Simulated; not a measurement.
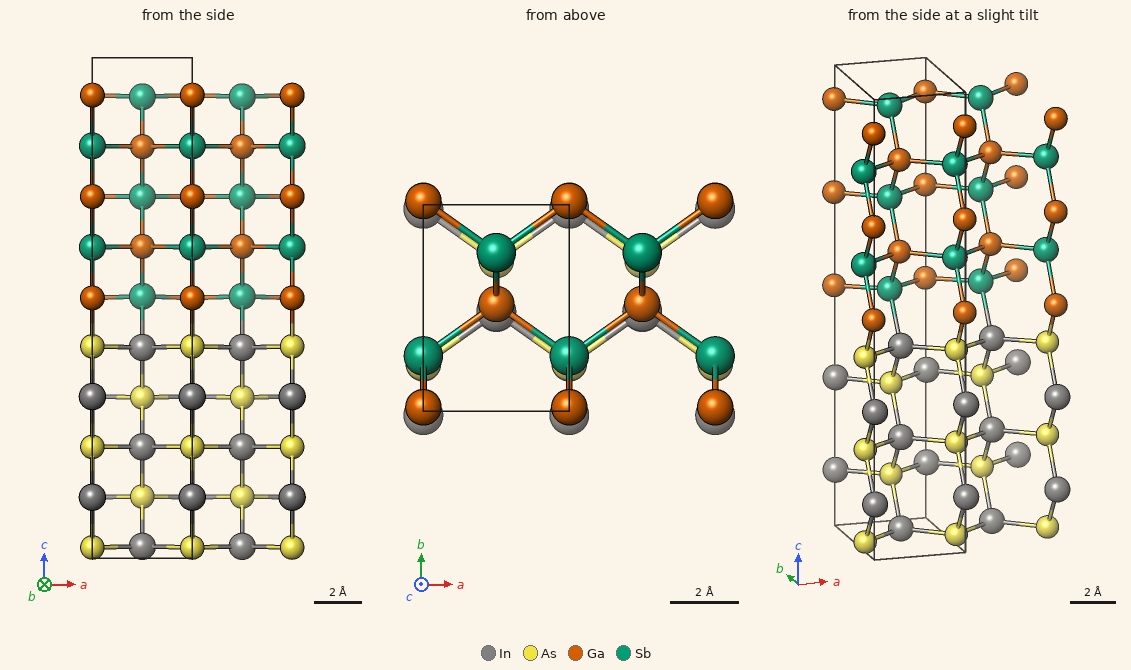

A ball-and-stick picture of a periodic stack of two materials, seen from the side, from above and from the side at a slight tilt; the box is the simulation cell in a reduced setting, and 2×1 cells are drawn in the plane (a layer on the cell's face shows at both ends).

Name the layers and the planes on which they meet.

Answer. InAs (1 1 0) (F-43m, 10 atoms) and GaSb (1 1 0) (F-43m, 10 atoms).

Give the in-plane cell and the period of the stack.

Answer. The in-plane vectors are 4.30 and 6.09 Å long, those of InAs, to which GaSb is strained; the stack repeats after 21.6 Å.

The atoms and the stacking vector were relaxed with DFT PBEsol, scalar-relativistic, plane waves, PAW, the in-plane cell held. The two parents, named as they started, are listed structures, not always the stable forms, and thin layers can change their stacking on relaxation.

The PBEsol cell relaxation behind this (20 atoms in its input) took 61 min of wall time on 2 threads of Arm Neoverse V1, with a peak memory of 3.9 GiB. The host was shared, so the time is rough. The program was a development build.
